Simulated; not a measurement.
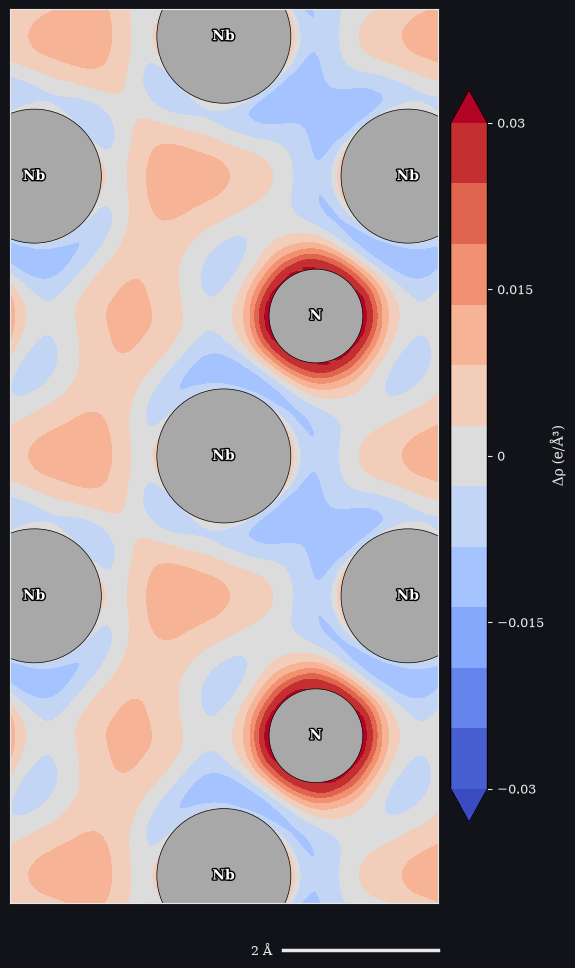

Nb2N. Difference of the valence pseudo-densities of two functionals at the same geometry, on the (110) plane of the calculation cell: r2SCAN less LDA.

Both computed with an electronic-structure code (plane waves, PAW), on the same k-point mesh. Grey discs cover the atomic cores.

### What does the difference map show?

Against LDA, r2SCAN gives less density around Nb (−0.008 e/Å³ on average at 1.1 Å from the nucleus), more density around N (+0.021 e/Å³ on average at 0.8 Å from the nucleus), more density in the space between the atoms (+0.005 e/Å³ on average) and a change of −0.009 e/Å³ at the midpoint of Nb–N and −0.010 e/Å³ at the midpoint of Nb–Nb.

Of two timed runs behind this (inputs of 3 atoms), the shorter needed 65 s of wall time and the longer 1.7 min, on one thread of Arm Neoverse V1. The hosts were shared, and the program was a development build.
